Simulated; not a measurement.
**Two runs on HfN**

System: HfN (4 atoms in the cell).
Method of the first run: DFT PBEsol, scalar-relativistic, plane waves, PAW, no spin polarisation.

The structure derives from a Materials Project entry. Text and figures count atoms from 1; the logs count them from 0 in places.

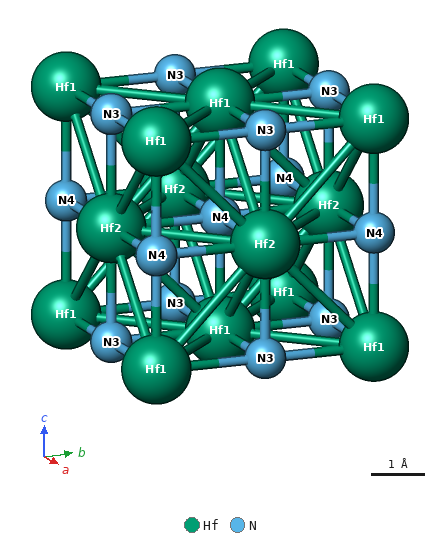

Fig. 1: The structure (ball-and-stick view of the cell 2 times as large as that of the calculation, set on its symmetry axes, seen slightly off an axis; atoms are numbered from 1 in the order of the input). An atom can appear more than once, as a periodic image. Near neighbours in the periodic cell (some may lie outside the picture): Hf has 12 Hf at 3.18 Å and 6 N at 2.25 Å; N has 6 Hf at 2.25 Å.

Input file, the first run:
```yaml
crystal:
  lattice:
    - [2.2508679147, 2.2508679147, 0.0]
    - [-2.2508679147, 2.2508679147, 0.0]
    - [0.0, 0.0, 4.5017358294]
  atoms:
    - { symbol: Hf, position: [0.0, 0.0, 0.0] }
    - { symbol: Hf, position: [0.5, 0.5, 0.5] }
    - { symbol: "N", position: [0.5, 0.5, 0.0] }
    - { symbol: "N", position: [0.0, 0.0, 0.5] }
basis:
  ecutwfc: 420
kpoints:
  mp_grid: { grid: [16, 16, 12] }
hamiltonian:
  xc: pbesol
scf:
  occupations: { method: gaussian, width: 0.1 }
output:
  forces: true
  stress: true
  eigenvalues: true
```

Launched with:
```bash
dft run input.yaml --threads 1 --pin off --max-ram 2560MiB --backend cpu --events-out ev --progress --plain --runs-dir out
```

Hardware: 1 thread of Intel Xeon @ 2.50GHz (Skylake/Cascade Lake), 189 GiB of memory available, shared host.

Output, shortened to warnings, some set-up lines, iterations and results (the first run):
```
Basis set: ecut = 420 eV, 903 PW (Γ), exchange–correlation on 48×48×64 points (8 copies of the dense FFT grid, shifted against one another)
Symmetry: 32 space group operations
k-points: 315 of 3072
Initial density: superposition of atomic densities (neutral atoms: chi_scale 0, normalization atom), corrected by the library's trained network
[...]
SCF iter   1: F=—  HF=-31960.510690 eV  |F-HF|=—  |Δ(HF+E_count)|=         —  Δρ=8.60e-3  dr2=2.98e-2  ethr=1.77e-3  ⟨swp⟩=4.8  Hψ=37837  notcnv=0  defer=21
SCF iter   2: F=—  HF=-31960.503007 eV  |F-HF|=—  |Δ(HF+E_count)|=   7.68e-3  Δρ=2.43e-3  dr2=1.98e-3  ethr=4.80e-5  ⟨swp⟩=2.0  Hψ=16340  notcnv=0  defer=64
SCF iter   3: F=—  HF=-31960.502560 eV  |F-HF|=—  |Δ(HF+E_count)|=   4.46e-4  Δρ=8.90e-4  dr2=2.42e-4  ethr=3.20e-6  ⟨swp⟩=2.0  Hψ=18417  notcnv=0  defer=66
SCF iter   4: F=—  HF=-31960.502530 eV  |F-HF|=—  |Δ(HF+E_count)|=   3.00e-5  Δρ=3.10e-4  dr2=2.75e-5  ethr=3.90e-7  ⟨swp⟩=2.0  Hψ=21221  notcnv=0  defer=64
SCF iter   5: F=—  HF=-31960.502457 eV  |F-HF|=—  |Δ(HF+E_count)|=   7.35e-5  Δρ=9.45e-5  dr2=2.57e-6  ethr=4.44e-8  ⟨swp⟩=2.3  Hψ=21352  notcnv=0  defer=64
SCF iter   6: F=—  HF=-31960.502460 eV  |F-HF|=—  |Δ(HF+E_count)|=   3.06e-6  Δρ=1.90e-5  dr2=1.21e-7  ethr=4.15e-9  ⟨swp⟩=2.1  Hψ=21075  notcnv=0  defer=64
SCF iter   7: F=-31960.502460 eV  HF=-31960.502460 eV  |F-HF|=1.66e-8  |Δ(HF+E_count)|=   1.09e-7  Δρ=5.19e-6  dr2=6.55e-9  ethr=1.61e-10  ⟨swp⟩=8.4  Hψ=53066  notcnv=0
SCF 1 converged in 7 iterations: F = -31960.502460 eV  dr2 = 6.55e-9
SCF converged after 7 iterations
Free energy (F): -31960.502460 eV
Harris-Foulkes:  -31960.502460 eV  (|F-HF|=1.66e-8)
Internal energy: -31960.497429 eV  (E = F + TS)
E sigma→0 (E₀):  -31960.499944 eV
Entropy (-TS):   -0.005031 eV (-1.258 meV/atom)
Fermi energy:    23.963148 eV
--- Per-component energies (eV) ---
  E_band       = 373.610780
  E_kinetic    = 1114.790275
  E_local      = -9388.101897  (includes V_loc(G=0)·N_el)
  E_nonlocal   = -2385.179906
  E_hartree    = 4459.766135
  E_xc         = -718.110944
  E_vxc        = -689.164230  (∫ρ·V_xc dr)
  E_paw        = -13859.390028  (= ΣΔE_a)
  E_vpaw       = 2801.736703  (= ΣTr[D̂ρ^β])
  E_aug_tail   = 0.000186  (compensation charges beyond the density's cutoff)
  E_ewald      = -11186.829631
  E_core_change = 2.558381  (= ΣΔE_core)
  E_smearing   = -0.005031  (= −TS)
  E_closure    = -0.000000  (closes the sum)
  Σ components = -31960.502460   (vs F -31960.502460, Δ=0.00e0)
--- Forces (eV/Å), atoms counted from 1 ---
  atom   1  Hf    -0.00000000    -0.00000000     0.00000000
  atom   2  Hf    -0.00000000    -0.00000000     0.00000000
  atom   3  N      0.00000000    -0.00000000     0.00000000
  atom   4  N      0.00000000    -0.00000000     0.00000000
  max |Σ_I F_I| component: 1.81e-29 eV/Å
--- Stress (GPa, compression-positive) ---
        0.063121       0.000000       0.000000
        0.000000       0.063121       0.000000
        0.000000       0.000000      -0.286995
  P = ⅓ Tr σ = -0.0536 GPa (-0.536 kbar)
```

The input of the second run differs as follows (lines with − go, lines with + come):
```diff
-    - [2.2508679147, 2.2508679147, 0.0]
-    - [-2.2508679147, 2.2508679147, 0.0]
-    - [0.0, 0.0, 4.5017358294]
+    - [2.1495788586, 2.1495788586, 0.0]
+    - [-2.1495788586, 2.1495788586, 0.0]
+    - [0.0, 0.0, 4.2991577171]
```

What does this change do to the results?

With the same functional and potentials, the second run lies 213.5 meV per atom higher. The pressure goes from −0.05 to 52.52 GPa. The volume per atom goes from 11.40 to 9.93 Å³. The number of SCF iterations is the same. The plane waves at Γ go from 903 to 775.

Output, shortened to warnings, some set-up lines, iterations and results (the second run):
```
Basis set: ecut = 420 eV, 775 PW (Γ), exchange–correlation on 48×48×60 points (8 copies of the dense FFT grid, shifted against one another)
Symmetry: 32 space group operations
k-points: 315 of 3072
Initial density: superposition of atomic densities (neutral atoms: chi_scale 0, normalization atom), corrected by the library's trained network
[...]
SCF iter   1: F=—  HF=-31959.667588 eV  |F-HF|=—  |Δ(HF+E_count)|=         —  Δρ=1.44e-2  dr2=7.79e-2  ethr=1.77e-3  ⟨swp⟩=5.2  Hψ=39667  notcnv=0  defer=94
SCF iter   2: F=—  HF=-31959.649252 eV  |F-HF|=—  |Δ(HF+E_count)|=   1.83e-2  Δρ=3.89e-3  dr2=5.57e-3  ethr=1.26e-4  ⟨swp⟩=2.0  Hψ=15900  notcnv=0  defer=180
SCF iter   3: F=—  HF=-31959.648364 eV  |F-HF|=—  |Δ(HF+E_count)|=   8.88e-4  Δρ=1.27e-3  dr2=3.69e-4  ethr=8.98e-6  ⟨swp⟩=2.0  Hψ=18527  notcnv=0  defer=182
SCF iter   4: F=—  HF=-31959.648459 eV  |F-HF|=—  |Δ(HF+E_count)|=   9.57e-5  Δρ=4.95e-4  dr2=7.81e-5  ethr=5.95e-7  ⟨swp⟩=2.0  Hψ=20956  notcnv=0  defer=182
SCF iter   5: F=—  HF=-31959.648347 eV  |F-HF|=—  |Δ(HF+E_count)|=   1.12e-4  Δρ=1.70e-4  dr2=7.59e-6  ethr=1.26e-7  ⟨swp⟩=2.1  Hψ=21269  notcnv=0  defer=182
SCF iter   6: F=—  HF=-31959.648430 eV  |F-HF|=—  |Δ(HF+E_count)|=   8.32e-5  Δρ=3.94e-5  dr2=4.04e-7  ethr=1.22e-8  ⟨swp⟩=2.0  Hψ=21151  notcnv=0  defer=182
SCF iter   7: F=-31959.648430 eV  HF=-31959.648430 eV  |F-HF|=2.77e-8  |Δ(HF+E_count)|=   1.55e-8  Δρ=7.55e-6  dr2=1.12e-8  ethr=1.61e-10  ⟨swp⟩=9.0  Hψ=55312  notcnv=0
SCF 1 converged in 7 iterations: F = -31959.648430 eV  dr2 = 1.12e-8
SCF converged after 7 iterations
Free energy (F): -31959.648430 eV
Harris-Foulkes:  -31959.648430 eV  (|F-HF|=2.77e-8)
Internal energy: -31959.643984 eV  (E = F + TS)
E sigma→0 (E₀):  -31959.646207 eV
Entropy (-TS):   -0.004446 eV (-1.111 meV/atom)
Fermi energy:    27.550519 eV
--- Per-component energies (eV) ---
  E_band       = 607.188585
  E_kinetic    = 1140.057377
  E_local      = -8589.700554  (includes V_loc(G=0)·N_el)
  E_nonlocal   = -2381.002975
  E_hartree    = 4174.339944
  E_xc         = -725.966440
  E_vxc        = -699.406766  (∫ρ·V_xc dr)
  E_paw        = -13865.972174  (= ΣΔE_a)
  E_vpaw       = 2788.564618  (= ΣTr[D̂ρ^β])
  E_aug_tail   = 0.000186  (compensation charges beyond the density's cutoff)
  E_ewald      = -11713.957728
  E_core_change = 2.558381  (= ΣΔE_core)
  E_smearing   = -0.004446  (= −TS)
  E_closure    = 0.000000  (closes the sum)
  Σ components = -31959.648430   (vs F -31959.648430, Δ=0.00e0)
--- Forces (eV/Å), atoms counted from 1 ---
  atom   1  Hf     0.00000000    -0.00000000     0.00000000
  atom   2  Hf     0.00000000    -0.00000000     0.00000000
  atom   3  N      0.00000000    -0.00000000     0.00000000
  atom   4  N      0.00000000    -0.00000000     0.00000000
  max |Σ_I F_I| component: 1.23e-28 eV/Å
--- Stress (GPa, compression-positive) ---
       52.657664      -0.000000       0.000000
       -0.000000      52.657664       0.000000
        0.000000       0.000000      52.249395
  P = ⅓ Tr σ = 52.5216 GPa (525.216 kbar)
```

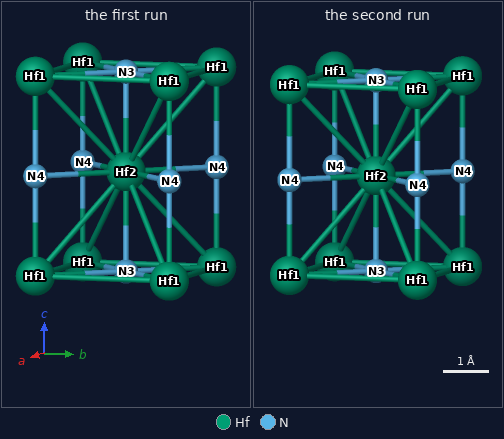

Fig. 2: The two input geometries at one scale (ball-and-stick view of the cell of the calculation, seen slightly off an axis). The atoms keep their places relative to the cell (all moves are under 0.005 Å). The volume changes by −12.9 %, with a = b 3.183 → 3.040 Å (−4.5 %), c 4.502 → 4.299 Å (−4.5 %). Among the contacts that change: Hf1–Hf1 3.183 → 3.040 Å, Hf1–N3 2.251 → 2.150 Å.

The two runs side by side:

| quantity | the first run | the second run |
| --- | --- | --- |
| outcome | converged | converged |
| free energy per atom (eV) | −7990.1256 | −7989.9121 |
| energy per atom, smearing taken to zero (eV) | −7990.1250 | −7989.9116 |
| gap on the mesh (eV) | 0.00 | 0.00 |
| pressure (GPa) | −0.05 | 52.52 |
| volume per atom (Å³) | 11.40 | 9.93 |
| largest force (eV/Å) | 0.000 | 0.000 |
| SCF iterations | 7 | 7 |
| irreducible k-points | 315 | 315 |
| plane waves at Γ | 903 | 775 |
| wall time (shared host) | 47 s | 37 s |

For both runs: Spin–orbit coupling is left out, which matters for Hf. For the second run: The cell is under a pressure of 53 GPa at this level, so it is not at its volume of zero pressure.
